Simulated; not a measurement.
# Mending a single-point calculation on TiC

System: TiC (2 atoms in the cell).
Method of run A: DFT, r2SCAN, plane waves, PAW, no spin polarisation.

The structure derives from an entry of the Crystallography Open Database. Some settings of this run were made unusual or wrong on purpose. Text and figures count atoms from 1; the logs count them from 0 in places.

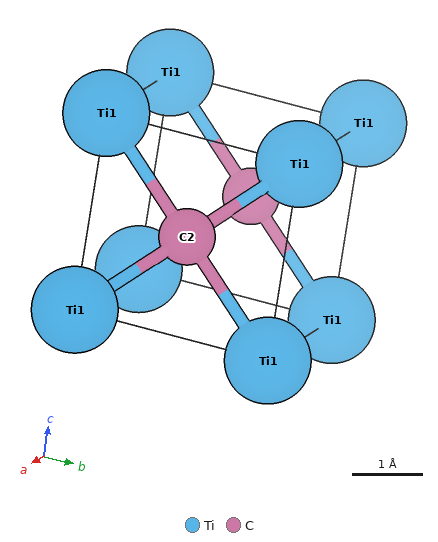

The structure (ball-and-stick view of the reduced cell, seen slightly off an axis; atoms are numbered from 1 in the order of the input).

The input, run A:
```yaml
crystal:
  lattice:
    - [0.0, 2.13154, 2.09908]
    - [2.13154, 0.0, 2.09908]
    - [2.13154, 2.13154, 0.0]
  atoms:
    - { symbol: Ti, position: [0.0, 0.0, 0.0] }
    - { symbol: C, position: [0.5, 0.5, 0.5] }
basis:
  ecutwfc: 500
kpoints:
  mp_grid: { grid: [1, 1, 1] }
hamiltonian:
  xc: r2scan
scf:
  occupations: { method: gaussian, width: 0.15 }
  max_iter: 60
output:
  forces: true
  eigenvalues: true
  stress: true
```

Command:
```bash
dft run input.yaml --threads 1 --pin off --max-ram 2560MiB --backend cpu --events-out ev --progress --plain --runs-dir out
```

Hardware: 1 thread of Intel Xeon @ 2.50GHz (Skylake/Cascade Lake), 189 GiB of memory available, shared host.

Output, shortened to warnings, some set-up lines, iterations and results (run A):
```
Basis set: ecut = 500 eV, 515 PW (Γ), exchange–correlation on 96×96×96 points (64 copies of the dense FFT grid, shifted against one another)
Symmetry: 16 space group operations
k-points: 1
Initial density: superposition of atomic densities (neutral atoms: chi_scale 0, normalization atom), corrected by the library's trained network
[...]
SCF iter   1: F=—  HF=-2737.456174 eV  |F-HF|=—  |Δ(HF+E_count)|=         —  Δρ=5.05e-1  dr2=5.73e1  dr2_τ=2.03e0  ethr=1.77e-3  ⟨swp⟩=4.0  Hψ=57  notcnv=0
SCF iter   2: F=—  HF=-2784.858947 eV  |F-HF|=—  |Δ(HF+E_count)|=    4.74e1  Δρ=7.82e-1  dr2=1.36e2  dr2_τ=1.68e1  ethr=1.77e-3  ⟨swp⟩=4.0  Hψ=47  notcnv=0  recentre
SCF iter   3: F=—  HF=-2747.570518 eV  |F-HF|=—  |Δ(HF+E_count)|=    3.73e1  Δρ=4.99e-1  dr2=5.88e1  dr2_τ=3.80e0  ethr=1.77e-3  ⟨swp⟩=5.0  Hψ=42  notcnv=0
SCF iter   4: F=—  HF=-2737.846668 eV  |F-HF|=—  |Δ(HF+E_count)|=    9.72e0  Δρ=4.61e-1  dr2=5.18e1  dr2_τ=6.37e0  ethr=1.77e-3  ⟨swp⟩=3.0  Hψ=32  notcnv=0
SCF iter   5: F=—  HF=-2738.864804 eV  |F-HF|=—  |Δ(HF+E_count)|=    1.02e0  Δρ=4.68e-1  dr2=5.31e1  dr2_τ=9.66e-1  ethr=1.77e-3  ⟨swp⟩=3.0  Hψ=24  notcnv=0
[... 21 lines ...]
SCF iter  27: F=—  HF=-2736.658476 eV  |F-HF|=—  |Δ(HF+E_count)|=   1.67e-3  Δρ=1.27e-3  dr2=3.07e-4  dr2_τ=2.33e-5  ethr=9.13e-5  ⟨swp⟩=2.0  Hψ=17  notcnv=0
SCF iter  28: F=—  HF=-2736.658484 eV  |F-HF|=—  |Δ(HF+E_count)|=   8.07e-6  Δρ=5.83e-4  dr2=7.51e-5  dr2_τ=4.08e-6  ethr=1.92e-6  ⟨swp⟩=1.0  Hψ=12  notcnv=0
SCF iter  29: F=—  HF=-2736.658492 eV  |F-HF|=—  |Δ(HF+E_count)|=   8.32e-6  Δρ=4.59e-5  dr2=4.66e-7  dr2_τ=3.53e-8  ethr=4.69e-7  ⟨swp⟩=1.0  Hψ=12  notcnv=0
SCF iter  30: F=-2736.658492 eV  HF=-2736.658492 eV  |F-HF|=2.21e-10  |Δ(HF+E_count)|=   5.88e-9  Δρ=1.41e-6  dr2=3.63e-10  dr2_τ=1.45e-11  ethr=6.25e-10  ⟨swp⟩=2.0  Hψ=37  …
SCF 1 converged in 30 iterations: F = -2736.658492 eV  dr2 = 3.63e-10
SCF converged after 30 iterations
Free energy (F): -2736.658492 eV
Harris-Foulkes:  -2736.658492 eV  (|F-HF|=2.21e-10)
Internal energy: -2736.389962 eV  (E = F + TS)
E sigma→0 (E₀):  -2736.524227 eV
Entropy (-TS):   -0.268530 eV (-134.265 meV/atom)
Fermi energy:    17.556839 eV
--- Per-component energies (eV) ---
  E_band       = -64.480626
  E_kinetic    = 396.951776
  E_local      = -772.586661  (includes V_loc(G=0)·N_el)
  E_nonlocal   = 41.899604
  E_hartree    = 327.782066
  E_xc         = -142.650108
  E_vxc        = -201.187079  (∫ρ·V_xc dr)
  E_paw        = -1164.719499  (= ΣΔE_a)
  E_vpaw       = -197.787896  (= ΣTr[D̂ρ^β])
  E_aug_tail   = 0.000117  (compensation charges beyond the density's cutoff)
  E_vtau       = 12.665689  (kinetic-family band-sum trace: ∫τ·v_τ [+ j·A + Jᵃ·Aᵃ] dr)
  E_ewald      = -1422.789027
  E_core_change = -0.278231  (= ΣΔE_core)
  E_smearing   = -0.268530  (= −TS)
  E_closure    = -0.000000  (closes the sum)
  Σ components = -2736.658492   (vs F -2736.658492, Δ=0.00e0)
--- Forces (eV/Å), atoms counted from 1 ---
  atom   1  Ti    -0.00000000     0.00000000     0.00000000
  atom   2  C     -0.00000000     0.00000000    -0.00000000
  max |Σ_I F_I| component: 1.03e-25 eV/Å
--- Stress (GPa, compression-positive) ---
      219.076289      -0.000000      -0.000000
       -0.000000     219.076289       0.000000
       -0.000000       0.000000      40.732971
  P = ⅓ Tr σ = 159.6285 GPa (1596.285 kbar)
```

Diagnose this run and give a change of the input that cures it.

Answer. A setting was made wrong on purpose: one k-point for a small cell (`kpoints.mp_grid.grid`). One point cannot sample the zone of a small cell. The run converged all the same; its numbers are those of the faulty input and shouldn't be used.

A run of the same system that converges differs from this input as follows (lines with − go, lines with + come):
```diff
-  mp_grid: { grid: [1, 1, 1] }
+  mp_grid: { grid: [18, 18, 18] }
-  max_iter: 60
```

Output, shortened to warnings, some set-up lines, iterations and results (run B):
```
Basis set: ecut = 500 eV, 515 PW (Γ), exchange–correlation on 96×96×96 points (64 copies of the dense FFT grid, shifted against one another)
Symmetry: 16 space group operations
k-points: 480 of 5832
Initial density: superposition of atomic densities (neutral atoms: chi_scale 0, normalization atom), corrected by the library's trained network
[...]
SCF iter   1: F=—  HF=-2757.883383 eV  |F-HF|=—  |Δ(HF+E_count)|=         —  Δρ=1.76e-2  dr2=5.99e-2  dr2_τ=1.60e-1  ethr=1.77e-3  ⟨swp⟩=4.6  Hψ=30113  notcnv=0
SCF iter   2: F=—  HF=-2757.946070 eV  |F-HF|=—  |Δ(HF+E_count)|=   6.27e-2  Δρ=6.43e-3  dr2=3.87e-3  dr2_τ=1.16e-3  ethr=3.74e-4  ⟨swp⟩=2.0  Hψ=13453  notcnv=0  defer=2
SCF iter   3: F=—  HF=-2757.947894 eV  |F-HF|=—  |Δ(HF+E_count)|=   1.82e-3  Δρ=2.98e-3  dr2=6.47e-4  dr2_τ=6.94e-5  ethr=2.42e-5  ⟨swp⟩=2.1  Hψ=6753  notcnv=0  defer=2
SCF iter   4: F=—  HF=-2757.948476 eV  |F-HF|=—  |Δ(HF+E_count)|=   5.82e-4  Δρ=9.23e-4  dr2=1.71e-4  dr2_τ=1.06e-5  ethr=4.04e-6  ⟨swp⟩=2.2  Hψ=7584  notcnv=0  defer=2
SCF iter   5: F=—  HF=-2757.948484 eV  |F-HF|=—  |Δ(HF+E_count)|=   7.53e-6  Δρ=1.77e-4  dr2=6.83e-6  dr2_τ=1.45e-7  ethr=1.07e-6  ⟨swp⟩=2.2  Hψ=7534  notcnv=0  defer=2
SCF iter   6: F=—  HF=-2757.948484 eV  |F-HF|=—  |Δ(HF+E_count)|=   8.60e-7  Δρ=2.46e-5  dr2=9.89e-8  dr2_τ=8.58e-9  ethr=6.25e-10  ⟨swp⟩=3.9  Hψ=27440  notcnv=0
SCF iter   7: F=-2757.948485 eV  HF=-2757.948485 eV  |F-HF|=1.31e-9  |Δ(HF+E_count)|=   3.07e-8  Δρ=2.54e-6  dr2=6.51e-10  dr2_τ=1.03e-10  ethr=6.18e-10  ⟨swp⟩=2.4  Hψ=19065  …
SCF 1 converged in 7 iterations: F = -2757.948485 eV  dr2 = 6.51e-10
SCF converged after 7 iterations
Free energy (F): -2757.948485 eV
Harris-Foulkes:  -2757.948485 eV  (|F-HF|=1.31e-9)
Internal energy: -2757.945519 eV  (E = F + TS)
E sigma→0 (E₀):  -2757.947002 eV
Entropy (-TS):   -0.002965 eV (-1.483 meV/atom)
Fermi energy:    15.864415 eV
--- Per-component energies (eV) ---
  E_band       = -107.843475
  E_kinetic    = 367.058789
  E_local      = -735.210493  (includes V_loc(G=0)·N_el)
  E_nonlocal   = 31.237162
  E_hartree    = 302.119906
  E_xc         = -143.515570
  E_vxc        = -202.521054  (∫ρ·V_xc dr)
  E_paw        = -1156.568166  (= ΣΔE_a)
  E_vpaw       = -185.218553  (= ΣTr[D̂ρ^β])
  E_aug_tail   = 0.000110  (compensation charges beyond the density's cutoff)
  E_vtau       = 12.571420  (kinetic-family band-sum trace: ∫τ·v_τ [+ j·A + Jᵃ·Aᵃ] dr)
  E_ewald      = -1422.789027
  E_core_change = -0.278231  (= ΣΔE_core)
  E_smearing   = -0.002965  (= −TS)
  E_closure    = -0.000000  (closes the sum)
  Σ components = -2757.948485   (vs F -2757.948485, Δ=0.00e0)
--- Forces (eV/Å), atoms counted from 1 ---
  atom   1  Ti     0.00000000     0.00000000     0.00000000
  atom   2  C     -0.00000000    -0.00000000    -0.00000000
  max |Σ_I F_I| component: 5.52e-30 eV/Å
--- Stress (GPa, compression-positive) ---
       15.315271       0.000000      -0.000000
        0.000000      15.315271      -0.000000
       -0.000000      -0.000000      23.512606
  P = ⅓ Tr σ = 18.0477 GPa (180.477 kbar)
```

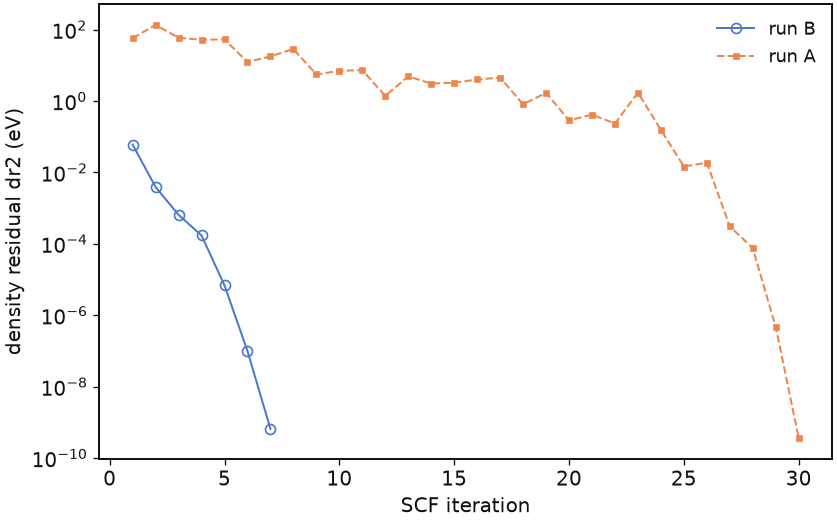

Convergence of the two runs: density residual dr2 against the SCF iteration. Run B takes 7 iterations in all, and run A takes 30.

The two runs side by side:

```csv
quantity,run A,run B
outcome,converged,converged
free energy per atom (eV),−1368.3292,−1378.9742
"energy per atom, smearing taken to zero (eV)",−1368.2621,−1378.9735
gap on the mesh (eV),0.00,0.00
pressure (GPa),159.63,18.05
largest force (eV/Å),0.000,0.000
SCF iterations,30,7
irreducible k-points,1,480
plane waves at Γ,515,515
wall time (shared host),4 s,25 s
```

The free energy of run B is 10645.0 meV per atom lower, which comes mainly from the change of mesh; a solver setting shouldn't move a converged energy. The pressure goes from 159.63 to 18.05 GPa. The SCF takes 7 iterations against 30. The irreducible k-points go from 1 to 480. On the same kind of shared host run B took about 6.3 times as long.

Notes on run B: The cell is under a pressure of 18.0 GPa at this level, so it is not at its volume of zero pressure.
